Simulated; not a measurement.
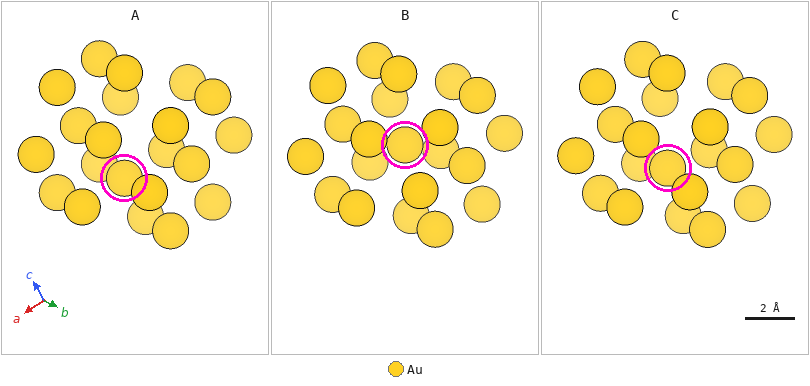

3 geometries from a converged minimum-energy path of a defect cell of composition Au with an Au vacancy (7 atoms in the cell), shuffled. A spheres-only model of the atoms within 4.4 Å of the middle of the path, seen from a free direction. The moving atom is ringed, with any periodic copies.

The calculation used an electronic-structure code, DFT, PAW plane waves, PBE. Set-up: plane-wave cutoff 420 eV; k-point mesh 3 × 3 × 3; Fermi-Dirac smearing 0.1 eV; 5 movable images; climbing image; force threshold 0.1 eV/Å; iteration limit 40.

Q: One of them is the converged climbing image. Which?

A: B. In order along the path, whose images run from 0 to 6: A (image 0, 0.00 eV), C (image 1, +0.18 eV), B (image 3, +0.74 eV). It is a vacancy jump: a nearby atom moves into the empty site and leaves its own site empty. An Au atom travels furthest, 2.88 Å from end to end, along [−1 0 1], on a straight line. At the highest image its nearest neighbour (Au) is 2.72 Å away, against 2.89 Å at the start, and the surrounding atoms stand up to 0.24 Å off the mean of their end positions.

Limits of the set-up: the periodic images lie only 5.8 Å apart, so the values are limited by the cell's size.

The run took 2.5 min on 4 threads of Arm Neoverse V1 (shared host), peak memory 1.1 GiB.
